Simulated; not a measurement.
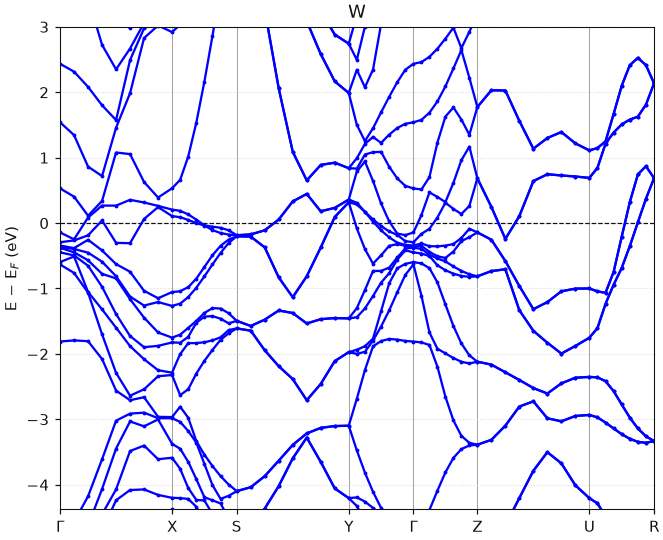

Band structure of W, space group Pbcm, 4 atoms in the cell (a = 2.81 Å, b = 4.86 Å, c = 4.92 Å, α = 90.00°, β = 90.00°, γ = 90.00°). Level of theory: PBEsol, all-electron LAPW, no spin polarisation, no spin-orbit coupling, 9×6×6 k mesh, Fermi-Dirac smearing of 0.05 eV. Energies are counted from the Fermi level. The path runs straight from each named point to the next.

A metal: bands cross the Fermi level along this path. At R the nearest levels lie 3.33 eV below and 0.69 eV above the Fermi level.

Spin-orbit coupling is left out, which matters for W. The k mesh is thin for a metal, so its Fermi level is uncertain. The cell is at −11 GPa in this functional. This isn't the form of W at room conditions, which is bcc. Bands are joined in order of energy, so crossings between the computed points show as kinks or gaps. In reduced coordinates of the cell that was run, X is (0.5, 0, 0), S is (0.5, 0.5, 0), Y is (0, 0.5, 0), Z is (0, 0, 0.5), U is (0.5, 0, 0.5) and R is (0.5, 0.5, 0.5).

Run time: the PBEsol band structure behind this (4 atoms in its input) took 2.2 min (wall time) on 2 threads of Arm Neoverse V1, with a peak memory of 1.1 GiB. The host was shared with other jobs. The program was a development build.
